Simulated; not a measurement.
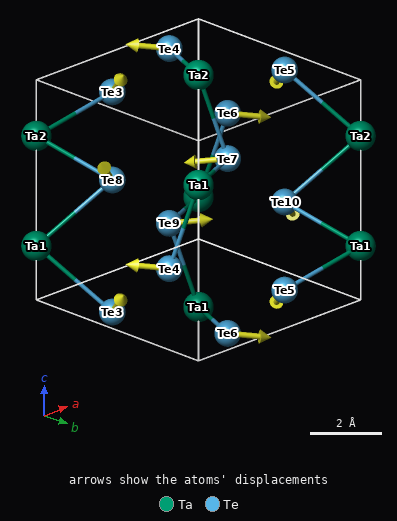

One vibrational mode of solid TaTe4 at the zone centre. The yellow arrows give the relative displacements of the atoms. The picture is a ball-and-stick view of the cell of the calculation, seen from a free direction.

The calculation used DFT PBEsol, scalar-relativistic, plane waves, PAW. (plane-wave cutoff 420 eV; k-point mesh 6 × 6 × 6; occupations fermi dirac; smearing width 0.15 eV; no spin polarisation)

The frequencies depend somewhat on the k-mesh and the smearing.

> Give the symmetry, activity and frequency of this mode.

This is the B₁g mode at 151 cm⁻¹, optical level 16 of 20, counted from below, Raman-active by symmetry. The Ta atoms stay at rest; atoms of one kind move against one another, with no net shift of their sublattice; it stretches the Te–Te bonds (2.96 Å).

Cost: the PBEsol phonon run behind this took 40 min (wall time) on 2 threads of Arm Neoverse V2, with a peak memory of 6.4 GiB. The host was shared, so the time is rough. The program was a development build.
